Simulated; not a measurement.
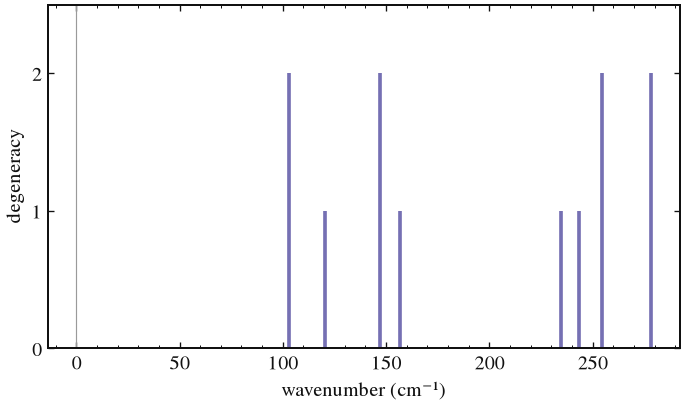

Plotted: zone-centre optical phonon frequencies (the three acoustic modes are left out) for SrAs₂Ru₂, space group I4/mmm (No. 139).

The given structure:
```
CELL_PARAMETERS angstrom
-2.07894 2.07894 5.51607
2.07894 -2.07894 5.51607
2.07894 2.07894 -5.51607
ATOMIC_POSITIONS crystal
Sr 0.00000 0.00000 0.00000
As 0.63923 0.63923 0.00000
As 0.36077 0.36077 0.00000
Ru 0.25000 0.75000 0.50000
Ru 0.75000 0.25000 0.50000
```

Method: harmonic phonon frequencies at the zone centre with atoms at rest in the given cell, without the long-range term of polar modes, the three translations left out, imaginary frequencies are negative; plane waves with PAW datasets, Γ-centred k mesh. Level: PBEsol, no spin polarisation.

- wave cutoff: 420 eV
- k mesh: 12×12×12
- occupations: Fermi–Dirac
- smearing width: 0.15 eV
- pressure: 0 GPa
- phonon method: linear response

**What do the frequencies say about stability?**

No frequency is imaginary, so the structure is stable to these displacements (zone-boundary modes weren't tested here).

**Where does the highest mode lie?**

The highest mode lies at 278.4 cm⁻¹.

**List the optical modes with their degeneracies.**

102.8 (×2), 120.4, 147.1 (×2), 156.7, 234.5, 243.3, 254.7 (×2), 278.4 (×2) cm⁻¹.

Limits of the calculation: metal sensitive to the k mesh.

Cost: the PBEsol phonon run behind this needed 9.6 min (wall time) on 2 threads of AMD EPYC 7R13 (Zen 3), with a peak memory of 3.5 GiB. Launch command: `dft run input.yaml --threads 2 --pin off --max-ram 7168MiB --backend cpu --events-out ev --progress --plain --runs-dir out`. The host was shared, and the program was a development build.
